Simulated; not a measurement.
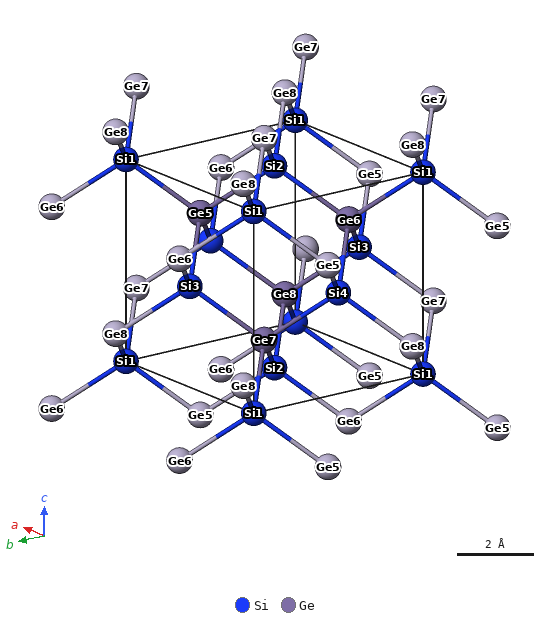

*The input geometry (ball-and-stick view of the cell of the calculation, seen at an oblique angle; neighbours outside the cell are drawn fainter; atoms are numbered from 1 in the order of the input).*

Near neighbours in the crystal (not all of them lie inside the picture): Si has 4 Ge at 2.42 Å; Ge has 4 Si at 2.42 Å.

# Geometry relaxation of GeSi

- system: GeSi (F-43m, 8 atoms in the cell)
- method: DFT PBE, scalar-relativistic, plane waves, PAW, no spin polarisation

The structure derives from a Materials Project entry. It belongs to a series of runs on one base structure; here: 0 of 4 Si sites taken by P, cell and atoms relaxed. Figures and captions count atoms from 1; the log counts them from 0 in places.

The program's output
```
Engine: dft, x86_64-unknown-linux-gnu
Pseudopotentials: kind: paw
Pseudopotential: Si, paw, valence charge 4, recommended cutoff 420 eV (normal), Si.paw
Pseudopotential: Ge, paw, valence charge 14, recommended cutoff 420 eV (normal), Ge.paw
Functional definition: PBE
  parameter kappa = 0.804
  parameter beta = 0.06672455060314922
  exchange = pbe_x(kappa = kappa, mu = beta*pi^2/3)
  correlation = pbe_c(beta = beta)
Crystal: 8 atoms, lattice volume = 175.450 Å³
Basis set: ecut = 420 eV, 3407 PW (Γ), exchange–correlation on 80×80×80 points (8 copies of the dense FFT grid, shifted against one another)
Bands: 44, of which v1, the nominal top of the filled ones, is band 36 counted from 1 (35 counted from 0)
Symmetry: 96 space group operations
Space group: F-43m (ITA 216), of the structure as read, at distance tolerance 5.6e-5 Å
k-points: 20 of 216 (time reversal used)
Non-local potential: Si, projectors of the file, l = 0: 2, l = 1: 2, l = 2: 2
Non-local potential: Ge, projectors of the file, l = 0: 2, l = 1: 2, l = 2: 3, l = 3: 1
PAW form: soft (Blöchl's): semilocal exchange-correlation on the pseudo side does not see the compensation charge
PAW one-centre angular grid: Si, 110 points (default); XC on 64 Gauss nodes
PAW one-centre angular grid: Ge, 590 points (default); XC on 64 Gauss nodes
Initial density: superposition of atomic densities (neutral atoms: chi_scale 0, normalization atom), corrected by the library's trained network
Initial wavefunctions: pseudopotential atomic-orbital guess
Functional: x = pbe(κ = 0.804, μ = 0.2195149727645171), c = pbe(β = 0.06672455060314922)
SCF iter   1: F=—  HF=-19722.972915 eV  |F-HF|=—  |Δ(HF+E_count)|=         —  Δρ=1.41e-3  dr2=3.96e-3  ethr=1.77e-3  ⟨swp⟩=6.3  Hψ=3438  notcnv=0
preconditioner: auto → Resta (q_TF=auto, 2.352 Å⁻¹)  ε∞=5.0  [insulator: Δε(μ)=0.604 eV  Ē_g=7.976 eV  σ=0.100 eV  W_gap=1.00  n_scr=32 (ndim 8)  ℏωp=15.9 eV  f_vac=0.008  D(μ)=0.00/eV (n_scr^D=0)  ε∞_Penn≈5.0]
SCF iter   2: F=—  HF=-19722.970946 eV  |F-HF|=—  |Δ(HF+E_count)|=   1.97e-3  Δρ=9.95e-4  dr2=1.75e-3  ethr=5.50e-6  ⟨swp⟩=2.0  Hψ=1636  notcnv=0
SCF iter   3: F=—  HF=-19722.970824 eV  |F-HF|=—  |Δ(HF+E_count)|=   1.22e-4  Δρ=4.20e-4  dr2=4.25e-4  ethr=2.42e-6  ⟨swp⟩=2.2  Hψ=1505  notcnv=0
SCF iter   4: F=—  HF=-19722.970896 eV  |F-HF|=—  |Δ(HF+E_count)|=   7.19e-5  Δρ=1.72e-4  dr2=3.81e-5  ethr=5.90e-7  ⟨swp⟩=2.0  Hψ=998  notcnv=0
SCF iter   5: F=—  HF=-19722.971058 eV  |F-HF|=—  |Δ(HF+E_count)|=   1.62e-4  Δρ=6.01e-5  dr2=4.68e-6  ethr=5.30e-8  ⟨swp⟩=2.0  Hψ=1485  notcnv=0
SCF iter   6: F=—  HF=-19722.971064 eV  |F-HF|=—  |Δ(HF+E_count)|=   6.18e-6  Δρ=1.32e-5  dr2=1.36e-7  ethr=6.50e-9  ⟨swp⟩=2.0  Hψ=1541  notcnv=0
SCF iter   7: F=-19722.971064 eV  HF=-19722.971064 eV  |F-HF|=8.72e-9  |Δ(HF+E_count)|=   2.66e-8  Δρ=2.92e-6  dr2=9.33e-9  ethr=1.39e-10  ⟨swp⟩=7.9  Hψ=3403  notcnv=0
SCF 1 converged in 7 iterations: F = -19722.971064 eV  dr2 = 9.33e-9
  greatest PAW one-centre occupation: 0.998 electrons in one spin orbital (limit 2), on the Ge atom at site 7 (counted from 0), in its partial waves of l = 2
relax step   1: F+E_penalty+E_count = -19722.97106422 eV  Δ(F+E_penalty+E_count) = +0.000e0 eV  max|allowed force component| = 1.457e-16 eV/Å  Δτ_max = 0.0000 Å  P = +0.057 GPa  Ω = 175.450 Å³  (7 SCF iters, dr2 threshold 1.00e-7 eV, accepted)
Initial density: handed on by an earlier stage of this run
Initial wavefunctions: pseudopotential atomic-orbital guess (no wavefunctions were taken with the density)
iter 1 solved again at ethr=2.64e-7 eV; its pass at ethr=3.10e-3 eV (dr2=1.90e-4 eV) is discarded
SCF iter   1: F=—  HF=-19722.970906 eV  |F-HF|=—  |Δ(HF+E_count)|=         —  Δρ=4.14e-6  dr2=1.32e-8  ethr=2.64e-7  ⟨swp⟩=2.6  Hψ=5319  notcnv=0
eigensolver tolerance schedule: the retry pair's looser diagonalisation over-reported the residual by 14419.88 of it (diagonalisation noise at an unbounded share of the residual, at the tolerance the schedule requests for it); recorded, not acted on — ethr = c·dr2/N_el stays at c = 1.0e-1
preconditioner: auto → Resta (q_TF=auto, 2.352 Å⁻¹)  ε∞=5.0  [insulator: Δε(μ)=0.608 eV  Ē_g=7.978 eV  σ=0.100 eV  W_gap=1.00  n_scr=32 (ndim 8)  ℏωp=15.9 eV  f_vac=0.004  D(μ)=0.00/eV (n_scr^D=0)  ε∞_Penn≈5.0]
SCF iter   2: F=—  HF=-19722.971064 eV  |F-HF|=—  |Δ(HF+E_count)|=   1.59e-4  Δρ=1.64e-6  dr2=5.28e-9  ethr=1.83e-11  ⟨swp⟩=3.0  Hψ=2318  notcnv=0
SCF iter   3: F=—  HF=-19722.971064 eV  |F-HF|=—  |Δ(HF+E_count)|=  5.49e-10  Δρ=1.24e-6  dr2=2.87e-9  ethr=7.33e-12  ⟨swp⟩=2.0  Hψ=1322  notcnv=0
SCF iter   4: F=—  HF=-19722.971064 eV  |F-HF|=—  |Δ(HF+E_count)|=   4.97e-9  Δρ=6.77e-7  dr2=6.25e-10  ethr=1.00e-12  ⟨swp⟩=3.4  Hψ=3503  notcnv=0
SCF iter   5: F=-19722.971064 eV  HF=-19722.971064 eV  |F-HF|=1.35e-10  |Δ(HF+E_count)|=  2.51e-10  Δρ=3.48e-7  dr2=1.29e-10  ethr=1.00e-12  ⟨swp⟩=4.0  Hψ=2710  notcnv=0
SCF 2 converged in 5 iterations: F = -19722.971064 eV  dr2 = 1.29e-10
relax step   2: F+E_penalty+E_count = -19722.97106423 eV  Δ(F+E_penalty+E_count) = -3.274e-9 eV  max|allowed force component| = 1.232e-16 eV/Å  Δτ_max = 0.0000 Å  P = +0.057 GPa  Ω = 175.450 Å³  stress off target by 5.74e-2 GPa  SCF on the basis re-selected at this cell (its energy is not comparable with the rows above)  (5 SCF iters)
```

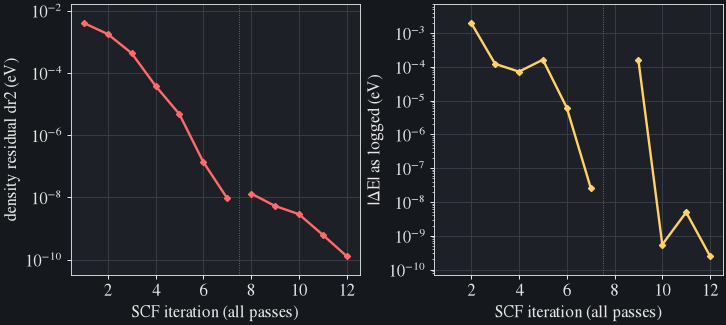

*Convergence of the self-consistent field: density residual dr2 and size of the energy change against the SCF iteration. The dotted lines part the SCF passes of the relaxation: geometry steps, rejected trials and re-solves on a re-selected basis.*

The passes take 7 and 5 iterations.

```
basis re-selected at this cell: Δ(F+E_penalty+E_count) = -3.274e-9 eV, ΔP = +0.000 GPa vs the last step (what re-selecting the basis moved, of the pressure what is left beyond the Pulay correction that the steps carried, after the strain that the cell walked since its last selection, with what the two solves' SCF thresholds leave and, on support functions, any second-order correction that the steps lacked; it is no measure of the basis error at this ecutwfc). This SCF's stress stands 5.74e-2 GPa from its target on what of the cell is left free (relax.cell.stress_tol is 1.50e-1 GPa) and its largest allowed force component is 1.23e-16 eV/Å (relax.f_tol is 1.50e-2 eV/Å): within both
SCF converged after 5 iterations
Free energy (F): -19722.971064 eV
Harris-Foulkes:  -19722.971064 eV  (|F-HF|=1.35e-10)
Internal energy: -19722.971064 eV  (E = F + TS)
E sigma→0 (E₀):  -19722.971064 eV
Entropy (-TS):   -0.000000 eV (-0.000 meV/atom)
Fermi energy:    7.440107 eV
--- Per-component energies (eV) ---
  E_band       = -626.487911
  E_kinetic    = 603.955035
  E_local      = -10678.822724  (includes V_loc(G=0)·N_el)
  E_nonlocal   = 1778.721107
  E_hartree    = 4689.024297
  E_xc         = -521.591270
  E_vxc        = -443.584702  (∫ρ·V_xc dr)
  E_paw        = -10131.952042  (= ΣΔE_a)
  E_vpaw       = -1264.807461  (= ΣTr[D̂ρ^β])
  E_aug_tail   = 0.001378  (compensation charges beyond the density's cutoff)
  E_ewald      = -5462.306845
  E_smearing   = -0.000000  (= −TS)
  E_closure    = -0.000000  (closes the sum)
  Σ components = -19722.971064   (vs F -19722.971064, Δ=0.00e0)
--- Forces (eV/Å), atoms counted from 1 ---
  atom   1  Si     0.00000000    -0.00000000    -0.00000000
  atom   2  Si     0.00000000     0.00000000     0.00000000
  atom   3  Si     0.00000000     0.00000000     0.00000000
  atom   4  Si     0.00000000     0.00000000     0.00000000
  atom   5  Ge    -0.00000000    -0.00000000    -0.00000000
  atom   6  Ge    -0.00000000    -0.00000000     0.00000000
  atom   7  Ge    -0.00000000    -0.00000000    -0.00000000
  atom   8  Ge    -0.00000000     0.00000000     0.00000000
  max |Σ_I F_I| component: 3.24e-17 eV/Å
--- Stress (GPa, compression-positive) ---
        0.057351      -0.000000      -0.000000
       -0.000000       0.057351       0.000000
        0.000000       0.000000       0.057351
  P = ⅓ Tr σ = 0.0574 GPa (0.574 kbar)
--- Band table (eV; the first three rows and the last of 20) ---
  k-point 0: bands = ["-17.1778", "-17.1778", "-17.1778", "-17.1715", "-17.1715", "-17.1715", "-17.1609", "-17.1609", "-17.1609", "-17.1609", "-17.1609", "-17.1609", "-17.1502", "-17.1502", "-17.1502", "-17.1462", "-17.1462", "-17.1418", "-17.1418", "-17.1418", "-5.0479", "-1.5319", "-1.5319", "-1.5319", "-0.7086", "-0.7086", "-0.7086", "4.2517", "4.2517", "4.2517", "4.2517", "4.2517", "4.2517", "7.1415", "7.1415", "7.1415", "7.8056", "7.8056", "7.8056", "8.0976", "8.0976", "8.0976", "8.4936", "9.6646"]
  k-point 1: bands = ["-17.1774", "-17.1769", "-17.1769", "-17.1720", "-17.1708", "-17.1708", "-17.1619", "-17.1619", "-17.1616", "-17.1616", "-17.1609", "-17.1609", "-17.1499", "-17.1498", "-17.1498", "-17.1464", "-17.1459", "-17.1422", "-17.1422", "-17.1421", "-4.9343", "-2.3335", "-1.5105", "-1.5105", "-0.6732", "-0.6732", "0.2366", "3.9830", "3.9830", "3.9960", "3.9960", "4.3634", "4.3634", "6.0735", "6.7065", "6.7065", "7.7497", "8.3767", "8.3767", "8.4573", "8.6701", "8.6701", "9.3585", "9.5366"]
  k-point 2: bands = ["-17.1763", "-17.1744", "-17.1744", "-17.1731", "-17.1689", "-17.1689", "-17.1644", "-17.1644", "-17.1636", "-17.1636", "-17.1609", "-17.1609", "-17.1491", "-17.1487", "-17.1487", "-17.1471", "-17.1451", "-17.1432", "-17.1432", "-17.1429", "-4.5951", "-3.2726", "-1.4662", "-1.4662", "-0.5979", "-0.5979", "1.6007", "3.5430", "3.5430", "3.5899", "3.5899", "4.5638", "4.6943", "4.6943", "5.9358", "5.9358", "7.8778", "8.7906", "9.2134", "9.7371", "9.7371", "10.0412", "10.0412", "10.5339"]
  k-point 19: bands = ["-17.1716", "-17.1716", "-17.1716", "-17.1716", "-17.1669", "-17.1669", "-17.1669", "-17.1669", "-17.1669", "-17.1669", "-17.1669", "-17.1669", "-17.1450", "-17.1450", "-17.1450", "-17.1450", "-17.1450", "-17.1450", "-17.1450", "-17.1450", "-2.9442", "-2.9442", "-2.9442", "-2.9442", "0.0422", "0.0422", "0.0422", "0.0422", "5.8621", "5.8621", "5.8621", "5.8621", "5.8621", "5.8621", "5.8621", "5.8621", "7.9210", "7.9210", "7.9210", "7.9210", "10.6813", "10.6813", "10.6813", "10.6813"]
--- Relaxed structure (1 steps of the walk, 1 accepted, 1 SCFs on fresh bases) ---
  F+E_penalty+E_count = -19722.97106423 eV   max|allowed force component| = 1.232e-16 eV/Å   (the final SCF, on the basis selected at the relaxed cell)
  cell:  # Å, volume = 175.4505 Å³
    - [5.5982401845, 0.0, 0.0]
    - [0.0, -5.5982401845, 0.0]
    - [0.0, 0.0, -5.5982401845]
  atoms:
    - { symbol: Si, position: [0.0, 0.0, 0.0] }
    - { symbol: Si, position: [0.5, 0.5, 0.0] }
    - { symbol: Si, position: [0.5, 0.0, 0.5] }
    - { symbol: Si, position: [0.0, 0.5, 0.5] }
    - { symbol: Ge, position: [0.75, 0.75, 0.75] }
    - { symbol: Ge, position: [0.25, 0.25, 0.75] }
    - { symbol: Ge, position: [0.25, 0.75, 0.25] }
    - { symbol: Ge, position: [0.75, 0.25, 0.25] }
```

Trajectory as extended XYZ (Å, eV, eV/Å), 2 frames, from step=1 to step=2
```
8
Lattice="5.5982 0.0000 0.0000 0.0000 -5.5982 0.0000 0.0000 0.0000 -5.5982" Properties=species:S:1:pos:R:3:forces:R:3 step=1 energy=-19722.97106 pressure_GPa=0.06
Si    0.0000    0.0000    0.0000    0.0000   0.0000   0.0000
Si    2.7991   -2.7991    0.0000    0.0000   0.0000   0.0000
Si    2.7991    0.0000   -2.7991    0.0000   0.0000   0.0000
Si    0.0000   -2.7991   -2.7991    0.0000   0.0000   0.0000
Ge    4.1987   -4.1987   -4.1987    0.0000   0.0000   0.0000
Ge    1.3996   -1.3996   -4.1987    0.0000   0.0000   0.0000
Ge    1.3996   -4.1987   -1.3996    0.0000   0.0000   0.0000
Ge    4.1987   -1.3996   -1.3996    0.0000   0.0000   0.0000
8
Lattice="5.5982 0.0000 0.0000 0.0000 -5.5982 0.0000 0.0000 0.0000 -5.5982" Properties=species:S:1:pos:R:3:forces:R:3 step=2 energy=-19722.97106 pressure_GPa=0.06
Si    0.0000    0.0000    0.0000    0.0000   0.0000   0.0000
Si    2.7991   -2.7991    0.0000    0.0000   0.0000   0.0000
Si    2.7991    0.0000   -2.7991    0.0000   0.0000   0.0000
Si    0.0000   -2.7991   -2.7991    0.0000   0.0000   0.0000
Ge    4.1987   -4.1987   -4.1987    0.0000   0.0000   0.0000
Ge    1.3996   -1.3996   -4.1987    0.0000   0.0000   0.0000
Ge    1.3996   -4.1987   -1.3996    0.0000   0.0000   0.0000
Ge    4.1987   -1.3996   -1.3996    0.0000   0.0000   0.0000
```

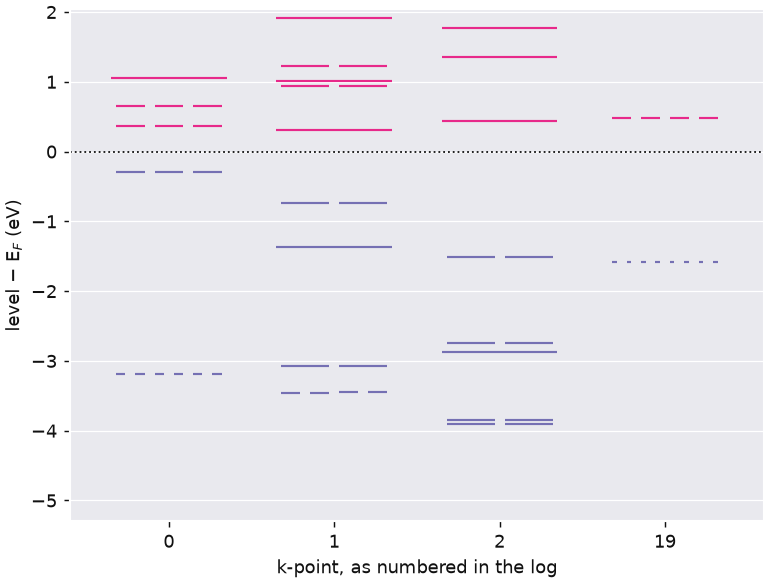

*Kohn–Sham levels near the Fermi level (dotted) at the few k-points that the log prints; levels within 0.02 eV of each other stand side by side.*

Among these points the highest filled and lowest empty levels are 0.61 eV apart, which is the gap on the mesh.

The run was set up as follows.

The input
```yaml
crystal:
  lattice:
    - [5.5982401845, 0.0, 0.0]
    - [0.0, -5.5982401845, 0.0]
    - [0.0, 0.0, -5.5982401845]
  atoms:
    - { symbol: Si, position: [0.0, 0.0, 0.0] }
    - { symbol: Si, position: [0.5, 0.5, 0.0] }
    - { symbol: Si, position: [0.5, 0.0, 0.5] }
    - { symbol: Si, position: [0.0, 0.5, 0.5] }
    - { symbol: Ge, position: [0.75, 0.75, 0.75] }
    - { symbol: Ge, position: [0.25, 0.25, 0.75] }
    - { symbol: Ge, position: [0.25, 0.75, 0.25] }
    - { symbol: Ge, position: [0.75, 0.25, 0.25] }
basis:
  ecutwfc: 420
kpoints:
  mp_grid: { grid: [6, 6, 6] }
hamiltonian:
  xc: pbe
scf:
  occupations: { method: gaussian, width: 0.1 }
output:
  forces: true
  stress: true
  eigenvalues: true
relax:
  adjacent_minimum: "off"
  f_tol: 0.015
  max_steps: 60
  cell: { stress_tol: 0.15 }
```

Launch command:
```bash
dft run input.yaml --threads 1 --pin off --max-ram 2560MiB --backend cpu --events-out ev --progress --plain --runs-dir out
```

Results in brief

```tsv
quantity	value
outcome	converged
space group (tolerance 0.01 Å)	F-43m (216)
electrons treated	72
free energy	−19722.9711 eV
Fermi energy	7.440 eV
gap on the k-point mesh	0.61 eV
pressure	0.06 GPa
final volume	175.45 Å³
largest force (length of the vector) at the end	under 0.001 eV/Å
final cell	a = 5.598 Å, b = 5.598 Å, c = 5.598 Å, α = 90.00°, β = 90.00°, γ = 90.00°
hardware	1 thread of Intel Xeon (Sapphire Rapids), 64 GiB of memory available, shared host
wall time	19 s
peak memory	0.48 GiB
```
